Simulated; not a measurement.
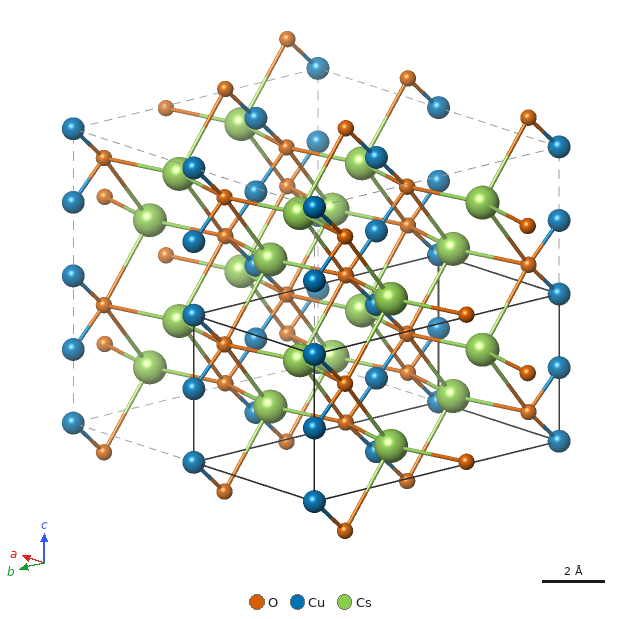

The image is a ball-and-stick drawing of a crystal, viewed from a general direction. The drawing covers 2×1×2 cells, and the solid lines enclose one conventional unit cell. Some neighbours outside the box are added.

Cell dimensions are a = 5.96 Å, b = 10.54 Å, c = 4.98 Å, α = 90.00°, β = 90.00°, γ = 90.00°.

The composition is CsCuO.

Lattice type?

Base-centred orthorhombic.

What lies around O?

Each O has four Cs and two Cu (about 3.1 to 3.2 Å to Cs, 1.8 Å to Cu).

Describe the bonded network.

With all bonds counted the structure is a three-dimensional framework. Leaving out the bonds to Cs, what remains is CuO chains along [001].

Its origin is a structure as deposited in the Crystallography Open Database, scaled to 98.7 % of the listed volume. It is drawn as it came out of a relaxation with DFT, PAW plane waves, r2SCAN.

Cost: the run behind this (12 atoms in its input) took 13 min of wall time on 2 threads of Arm Neoverse V2, with a peak memory of 2.1 GiB. The host was shared, so the time is rough. The program was a development build.
